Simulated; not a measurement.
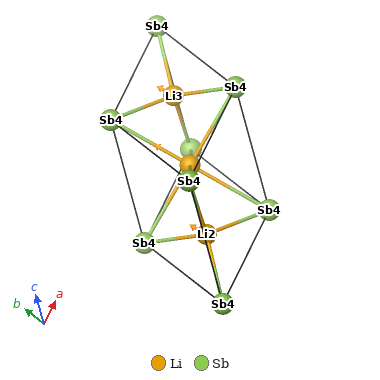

The system is Li3Sb (Fm-3m, No. 225; 4 atoms in the cell); the picture shows the reference structure; orange arrows give the pattern of the mode. The energy is mapped over a normal mode and a strain (zone-centre modes of the 4-atom cell of this scan) (x, y and z along the cube axes). Coordinates scanned: (1) amplitude of mode 4 (183 cm⁻¹), largest displacement in the unstrained cell; (2) equal normal strain along x and y. Nothing is relaxed (the pattern is fixed in fractional coordinates). The scan uses an 11 × 7 grid; 42 points were computed and 35 follow by symmetry. Points are written as (first, second). All energies are given in eV per cell relative to the lowest grid point. These are results of an electronic-structure code, DFT LDA, scalar-relativistic, plane waves, PAW, not measurements. Settings: cutoff 520 eV, k-mesh 8×8×8, gaussian smearing 0.05 eV, no spin polarisation.

Its coordinates:

```yaml
crystal:
  lattice:
    - [0.00000, 3.19041, 3.19041]
    - [3.19041, 0.00000, 3.19041]
    - [3.19041, 3.19041, 0.00000]
  atoms:
    - { symbol: Li, position: [0.50000, 0.50000, 0.50000] }
    - { symbol: Li, position: [0.25000, 0.25000, 0.25000] }
    - { symbol: Li, position: [0.75000, 0.75000, 0.75000] }
    - { symbol: Sb, position: [0.00000, 0.00000, 0.00000] }
```

Range: amplitude of mode 4 (183 cm⁻¹), largest displacement in the unstrained cell from −0.70 to 0.70 Å; equal normal strain along x and y from −4.00 to 4.00 %.

Question: What landscape does the calculation give?

Answer: The lowest grid point is at (0.00 Å, 0.00 %). No other kind of well shows on this grid. The highest grid point, (−0.70 Å, −4.00 %), lies 0.686 eV above the lowest. The gap on the k-mesh is 0.8 eV at the lowest point and runs from 0.6 to 0.8 eV over the map.

| second ↓, first → | −0.70 | −0.56 | −0.42 | −0.28 | −0.14 | 0.00 | 0.14 | 0.28 | 0.42 | 0.56 | 0.70 |
| --- | --- | --- | --- | --- | --- | --- | --- | --- | --- | --- | --- |
| 4.00 | 0.390 | 0.229 | 0.134 | 0.082 | 0.056 | 0.048 | 0.056 | 0.082 | 0.134 | 0.229 | 0.390 |
| 2.67 | 0.403 | 0.225 | 0.120 | 0.060 | 0.031 | 0.022 | 0.031 | 0.060 | 0.120 | 0.225 | 0.403 |
| 1.33 | 0.429 | 0.233 | 0.116 | 0.049 | 0.016 | 0.006 | 0.016 | 0.049 | 0.116 | 0.233 | 0.429 |
| 0.00 | 0.469 | 0.254 | 0.124 | 0.049 | 0.011 | 0.000 | 0.011 | 0.049 | 0.124 | 0.254 | 0.469 |
| −1.33 | 0.524 | 0.288 | 0.144 | 0.061 | 0.019 | 0.006 | 0.019 | 0.061 | 0.144 | 0.288 | 0.524 |
| −2.67 | 0.596 | 0.338 | 0.180 | 0.087 | 0.040 | 0.025 | 0.040 | 0.087 | 0.180 | 0.338 | 0.596 |
| −4.00 | 0.686 | 0.404 | 0.230 | 0.128 | 0.075 | 0.059 | 0.075 | 0.128 | 0.230 | 0.404 | 0.686 |

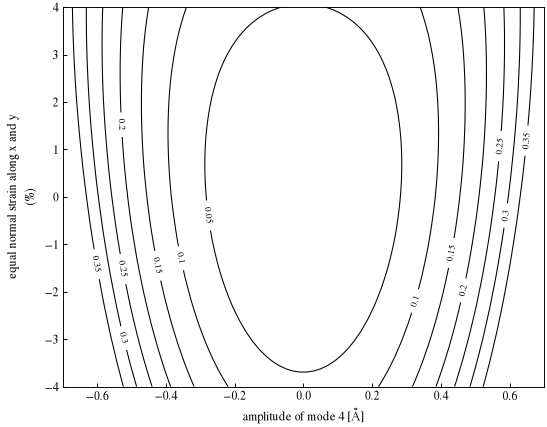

Drawn: contour lines labelled in eV (none above 0.35). Between grid points the surface is interpolated.

Each point was launched as `dft run input.yaml --threads 1 --pin off --max-ram 2048MiB --backend cpu --events-out ev --progress --plain --runs-dir out`. The whole map (42 points run) took 8.8 min on 1 thread of Arm Neoverse V1, on a shared host.
